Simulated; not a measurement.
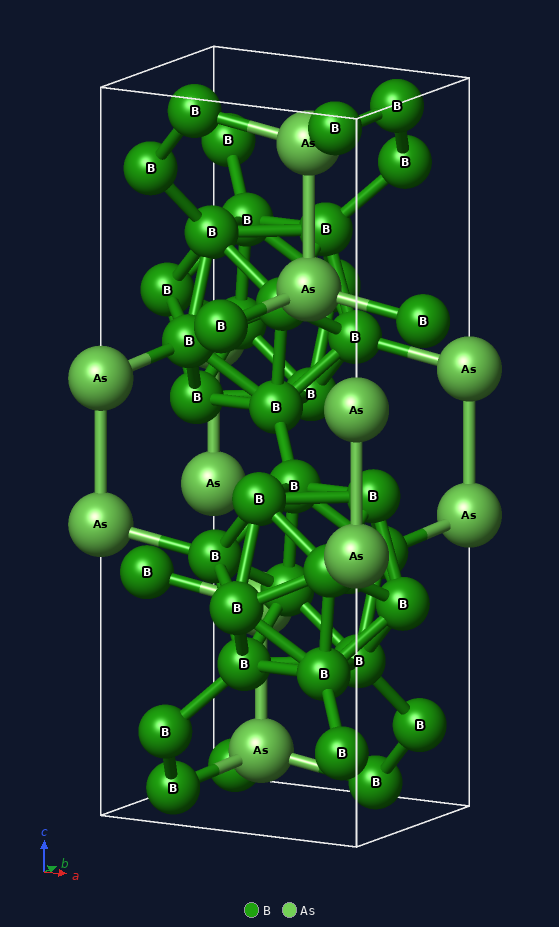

The crystal in a ball-and-stick representation, seen slightly off an axis. The outline marks the conventional unit cell.

B6As, space group R-3m (No. 166), a = 6.132 Å, b = 6.132 Å, c = 11.898 Å, α = 90.00°, β = 90.00°, γ = 120.00°. The cell started as a structure listed in the Materials Project. Earlier steps of the study may have refined or changed the cell and positions. It went into a calculation with the program.

This one geometry was computed with an electronic-structure code (DFT, plane waves, PAW) at five levels of theory: HSE06, PBE, PBE0, r2SCAN and PBE with spin-orbit coupling. It was relaxed beforehand with r2SCAN.

> Which level gives the highest pressure at this volume, and what does that say about its equilibrium volume?

Highest: PBE (1.7 GPa) and PBE with spin-orbit coupling (1.7 GPa), which points to the largest equilibrium volume. Lowest, with the smallest volume: HSE06 (-1.4 GPa) and PBE0 (-1.5 GPa). Levels within 0.5 GPa of each other can't be told apart.

> How does the band gap change with the level of theory?

PBE: a gap of 2.72 eV, indirect, though the smallest direct gap is only 3 meV larger; PBE with spin-orbit coupling: a gap of 2.72 eV, indirect, though the smallest direct gap is only 3 meV larger; r2SCAN: a gap of 2.88 eV, indirect; HSE06: a gap of 3.40 eV, indirect; PBE0: a gap of 4.10 eV, indirect.

> Collect the results in a table.

| level | cutoff (eV) | k-mesh of the run's cell | gap (eV) | pressure (GPa) |
| --- | --- | --- | --- | --- |
| HSE06 | 420 | 4×4×4 | 3.40 | -1.4 |
| PBE | 420 | 6×6×6 | 2.72 | 1.7 |
| PBE0 | 420 | 4×4×4 | 4.10 | -1.5 |
| r2SCAN | 500 | 6×6×6 | 2.88 | 0.0 |
| PBE with spin-orbit coupling | 420 | 6×6×6 | 2.72 | 1.7 |

Gaps are taken on the k-mesh, the band path or extra points of each run.

Time and hardware: 5 timed runs behind this (inputs of 14 atoms) needed 11 s to 1.8 min of wall time each (median 35 s), on one NVIDIA H100 GPU, with 2 threads of AMD EPYC 7R13 (Zen 3). For example: r2SCAN single point, 11 s; PBE band structure, 27 s; PBE0 single point, 98 s; HSE06 single point, 1.8 min. This isn't a like-for-like benchmark. The hosts were shared with other jobs. The program was a development build.
